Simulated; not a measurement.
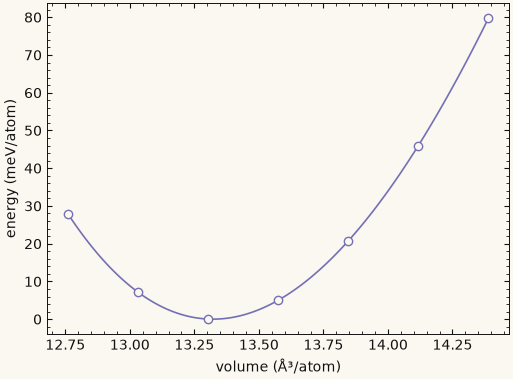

The plot gives the computed energy against volume for Ru, space group P6_3/mmc (No. 194).

Cell as given: a = 2.706 Å, b = 2.706 Å, c = 4.282 Å, α = 90.00°, β = 90.00°, γ = 120.00°; 2 atoms.

How it was computed, with an electronic-structure code: all-electron LAPW DFT, no spin polarisation; energies at scaled volumes of the given cell, shape and fractions fixed, counted from the fit's minimum, third-order Birch-Murnaghan fit. Level: PBEsol.

- k mesh: 11×11×6
- occupations: Fermi–Dirac
- smearing width: 0.05 eV
- potentials: all electron LAPW, scalar relativistic
- program settings: basis error eV/atom 0.001

This calculation gives: equilibrium volume 13.32 Å³/atom and bulk modulus 347 GPa.

Now the level changes from PBEsol to LDA. What happens?

The equilibrium volume falls from 13.32 to 13.09 Å³/atom (−1.7 %) and the bulk modulus rises from 347 to 367 GPa (+5.8 %).

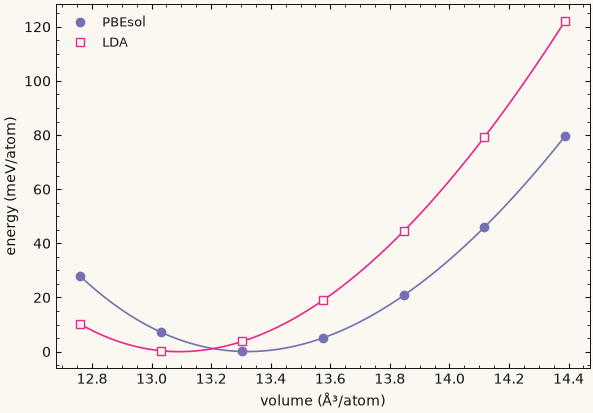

The two results together.

For both, limits of the calculation: the atomic fractions, and in a volume scan the shape, are frozen while scaling, which makes layered, chain and framework solids too stiff.

V0 and the bulk modulus come from third-order Birch–Murnaghan fits.

Wall times with 2 atoms in the input: PBEsol equation of state, 76 s on one thread of Intel Xeon Platinum 8559C (Emerald Rapids); LDA equation of state, 1.9 min on one thread of AMD EPYC 7R13 (Zen 3). The times give a sense of scale, and aren't a controlled comparison. The hosts were shared, so the times are rough. The program was a development build.
